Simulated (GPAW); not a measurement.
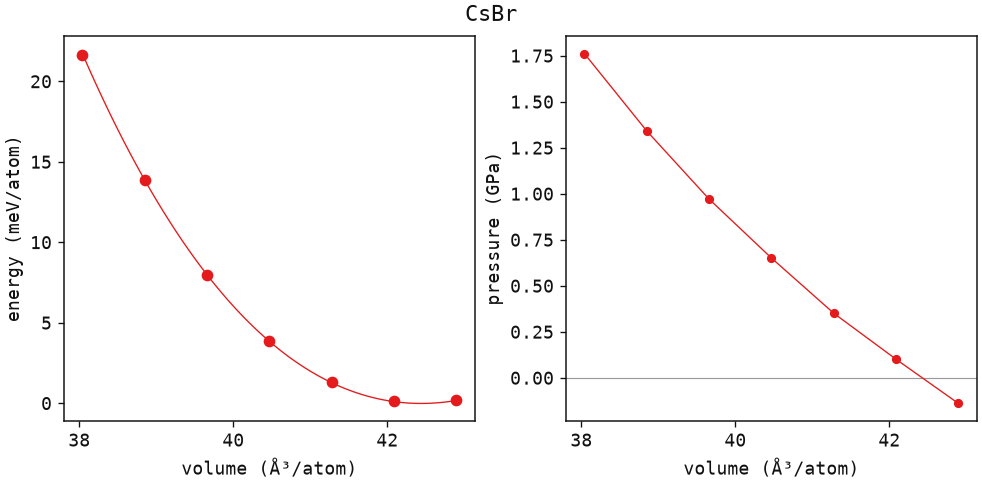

Plotted: energy and pressure against volume for CsBr, space group Pm-3m (No. 221).

Cell as given: a = 4.326 Å, b = 4.326 Å, c = 4.326 Å, α = 90.00°, β = 90.00°, γ = 90.00°; 2 atoms.

How it was computed, with GPAW 26.7.0: PAW DFT in plane waves, on a grid or in atomic orbitals, no spin polarisation; energies at scaled volumes of the given cell, shape and fractions fixed, counted from the fit's minimum, third-order Birch-Murnaghan fit. Level: PBE.

| setting | value |
| --- | --- |
| k mesh | 6×6×6 |
| occupations | Fermi–Dirac |
| smearing width | 0.05 eV |
| potentials | GPAW PAW data sets (gpaw data 1.2.1) |
| wave cutoff | 600 eV |
| program settings | basis pw |

> How stiff is the solid, and where is its volume at rest?

A third-order Birch–Murnaghan fit gives V0 = 42.44 Å³/atom, B0 = 12.3 GPa and B′ = 4.9.

> How does the pressure vary with volume?

It falls from 1.76 GPa at volume 38.04 Å³/atom to −0.14 GPa at 42.90 Å³/atom, and changes sign near 42.42 Å³/atom.

Cost: the PBE equation of state behind this (2 atoms in its input) took 83 s of wall time on one thread of Arm Neoverse V1. The host was shared with other jobs.
